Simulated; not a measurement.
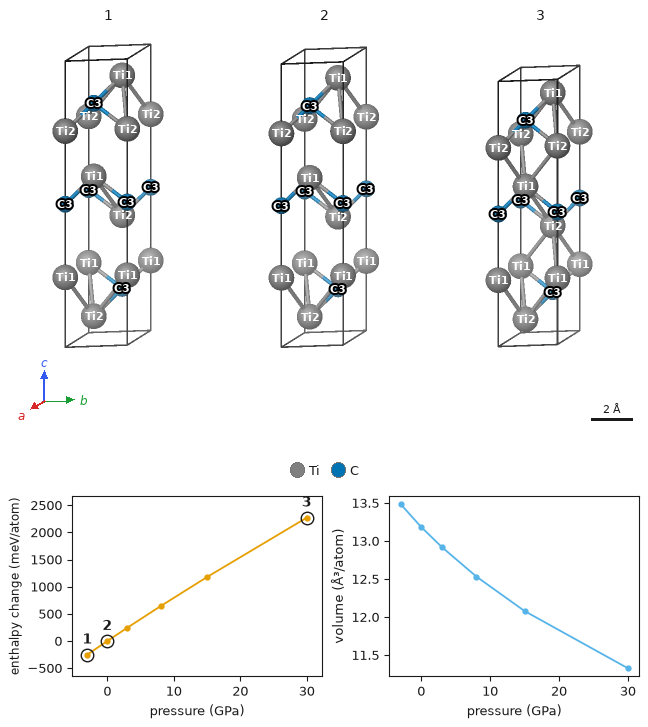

Members of a series of calculations on a crystal of Ti₂C (set up in R-3m), marked on the first curve. Style: ball-and-stick. Shown: the conventional cell (3 times the calculation's cell), slightly off an axis. Lengths and directions refer to the drawn axes.

Level of theory: DFT r2SCAN, scalar-relativistic, plane waves, PAW. Settings: plane-wave cutoff 500 eV; k-point mesh 18 × 18 × 18; occupations gaussian; smearing width 0.1 eV; no spin polarisation.

**Describe the series.**

The structure is relaxed at several pressures. 1 (pressure −3.0 GPa): enthalpy change −250 meV/atom, volume 13.49 Å³ per atom. 2 (pressure 0.0 GPa): enthalpy change 0.0 meV/atom, volume 13.18 Å³ per atom. 3 (pressure 30.0 GPa): enthalpy change 2272 meV/atom, volume 11.33 Å³ per atom. The rest compares 1 with 3. Cell: a = b 3.097 → 2.948 Å (−4.8 %), c 14.616 → 13.542 Å (−7.3 %). Volume −16.0 %. Among the bonded contacts that change: Ti–Ti 3.157 → 2.818 Å, C–Ti 2.118 → 2.045 Å, Ti–Ti 2.889 → 2.836 Å.

Time and hardware: 6 of the runs behind this (inputs of 3 atoms) took 2.8 to 8.5 min of wall time each (median 3.7 min), on one thread of AMD EPYC 7571 or Arm Neoverse V2. Of these: r2SCAN cell relaxation, 8.5 min. The hosts were shared, so the times are rough. The program was a development build.
